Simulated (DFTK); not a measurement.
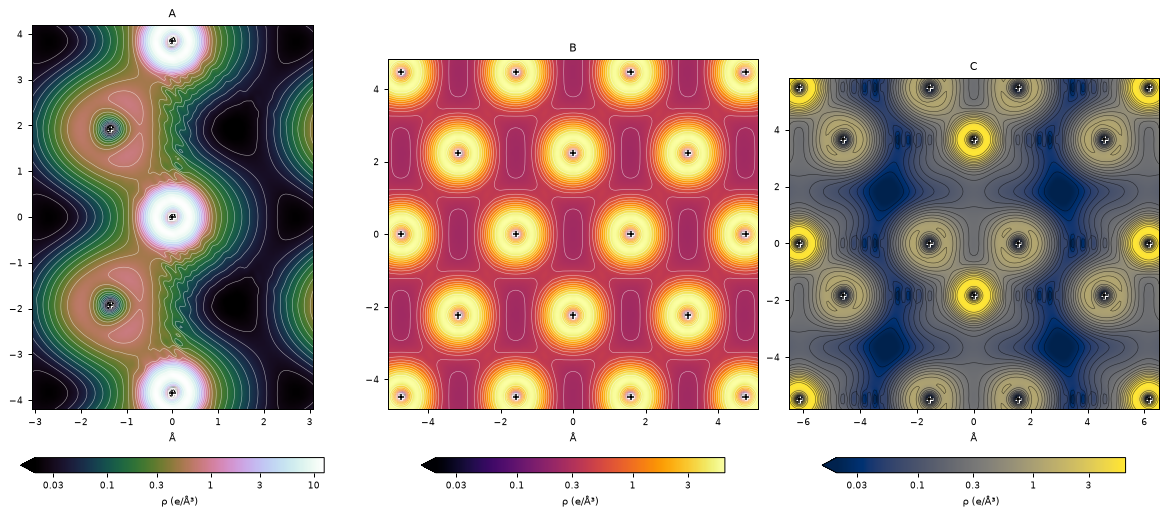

The valence pseudo-density of 3 systems, each on a plane through atoms (crosses mark nuclei in the plane).

Computed with Kohn-Sham DFT of a periodic cell, PBEsol, dojo.nc.sr.PBEsol.v0_4_1.standard.upf in DFTK.

System 1: GaP, the (011) plane of the conventional cell. Space group F-43m.

```yaml
crystal:
  lattice:
    - [5.45050, 0.00000, 0.00000]
    - [0.00000, 0.00000, -5.45050]
    - [0.00000, 5.45050, 0.00000]
  atoms:
    - { symbol: Ga, position: [0.50000, 0.50000, 0.00000] }
    - { symbol: Ga, position: [0.00000, 0.50000, 0.50000] }
    - { symbol: Ga, position: [0.00000, 0.00000, 0.00000] }
    - { symbol: Ga, position: [0.50000, 0.00000, 0.50000] }
    - { symbol: P, position: [0.75000, 0.75000, 0.25000] }
    - { symbol: P, position: [0.25000, 0.75000, 0.75000] }
    - { symbol: P, position: [0.25000, 0.25000, 0.25000] }
    - { symbol: P, position: [0.75000, 0.25000, 0.75000] }
```

System 2: Mo, the (110) plane of the conventional cell. Space group Im-3m; a cell that goes back to a database of computed crystals (as listed there, or changed since), not necessarily the ambient phase; computed pressure about −9 GPa in this cell.

```yaml
crystal:
  lattice:
    - [3.16762, 0.00000, 0.00000]
    - [0.00000, 3.16762, 0.00000]
    - [0.00000, 0.00000, 3.16762]
  atoms:
    - { symbol: Mo, position: [0.00000, 0.00000, 0.00000] }
    - { symbol: Mo, position: [0.50000, 0.50000, 0.50000] }
```

System 3: MoS2, the (110) plane of the conventional cell. Space group P6₃/mmc; not relaxed (largest force 0.3 eV/Å); computed pressure about −3 GPa in this cell.

```xyz
6
Lattice="3.1690 0.0000 0.0000 -1.5845 2.7444 0.0000 0.0000 0.0000 12.3240" Properties=species:S:1:pos:R:3 pbc="T T T"
Mo    1.5845    0.9148    9.2430
Mo    0.0000    1.8296    3.0810
S     1.5845    0.9148    4.6461
S     0.0000    1.8296   10.8081
S     1.5845    0.9148    1.5159
S     0.0000    1.8296    7.6779
```

> Match each panel to its system.

Panel A is system 1, GaP: the plane holds Ga and P. Ga–P (2.36 Å): ρ at the midpoint is about 0.54 e/Å³. Panel B is system 2, Mo: the plane holds Mo. Mo–Mo (2.74 Å): ρ at the midpoint is about 0.4 e/Å³. Panel C is system 3, MoS2: the plane holds Mo and S. Mo–S (2.41 Å): the density is about 0.6 e/Å³ at the midpoint.

Cost: 3 timed runs behind this (PBEsol single point) needed 84 s to 4.3 min of wall time each, on one thread of various AMD EPYC and Intel Xeon processors. Launch command: `julia --threads=1 run.jl`. The hosts were shared with other jobs.
